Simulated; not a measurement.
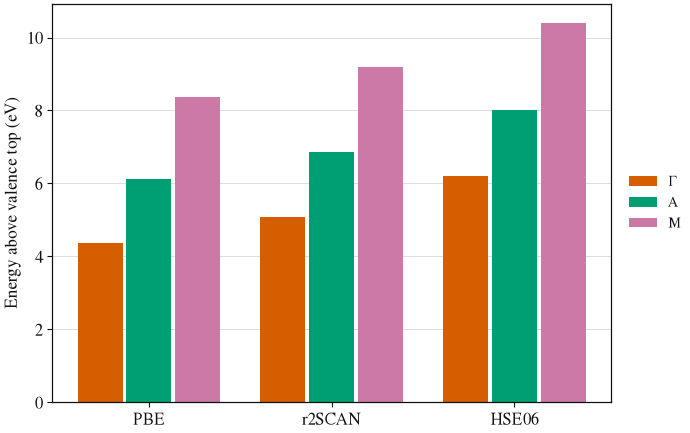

Lowest conduction level at each named k point, counted from the valence-band top at Γ, by several methods on one cell of MgH₂O₂, space group C2/m (No. 12), 5 atoms in the primitive cell, relaxed with r2SCAN+rVV10, then under +3.62 % uniaxial x strain; a = 3.22 Å, b = 3.22 Å, c = 4.61 Å, α = 90.16°, β = 90.16°, γ = 58.25°. All runs are without spin-orbit coupling and carry no moments. Points keep the names that they have in the unstrained cell. The names follow the standardised cell of this lattice; in reduced coordinates of the cell that was run, A is (0, 0, 0.5) and M is (0, 0.5, 0).

Does HSE06 shift these levels rigidly from PBE?

Answer. The shifts are +1.84 eV at Γ, +1.90 eV at A and +2.02 eV at M, and at points that aren't plotted +1.99 eV (L), +2.05 eV (K) and +2.11 eV (H): over the named points that both runs hold, a spread of 0.27 eV on a mean of 1.98 eV, so one shift describes them only roughly.

How do the methods rank at Γ?

Answer. From low to high: PBE 4.36, r2SCAN 5.07, HSE06 6.20 eV.

Do the methods agree on which of these conduction levels is lowest?

Answer. Yes: all put it at Γ.

| method | program | Γ (eV) | A (eV) | M (eV) |
| --- | --- | --- | --- | --- |
| PBE | unnamed code | 4.36 | 6.12 | 8.38 |
| r2SCAN | unnamed code | 5.07 | 6.86 | 9.19 |
| HSE06 | unnamed code | 6.20 | 8.02 | 10.40 |

Settings. PBE: built-in PAW set, 12×12×6 k mesh, 420 eV cutoff, Fermi-Dirac smearing of 0.02 eV. r2SCAN: built-in PAW set, 12×12×6 k mesh, 500 eV cutoff, fixed occupations. HSE06: built-in PAW set, 6×6×4 k mesh, 420 eV cutoff, fixed occupations.

The cell comes from a database of computed structures, and whether it is the stable form of this composition wasn't checked. LDA, GGA and most meta-GGA functionals understate gaps. r2SCAN and HSE06: the PAW data sets were made with another functional. The names follow the standardised cell of this lattice; in reduced coordinates of the cell that was run, L is (0, 0.5, 0.5), K is (−0.333, 0.333, 0) and H is (−0.333, 0.333, 0.5).

Wall-clock times with 5 atoms in the input: PBE single point, 2.8 s; r2SCAN single point, 7.5 s; HSE06 single point, 30 s. They ran on 4 threads of Arm Neoverse V1. Launch command: `dft run input.yaml --threads 4 --pin off --max-ram 4608MiB --backend cpu --events-out ev --progress --plain --runs-dir out`. The times give a sense of scale, and aren't a controlled comparison. The hosts were shared with other jobs. The program was a development build.
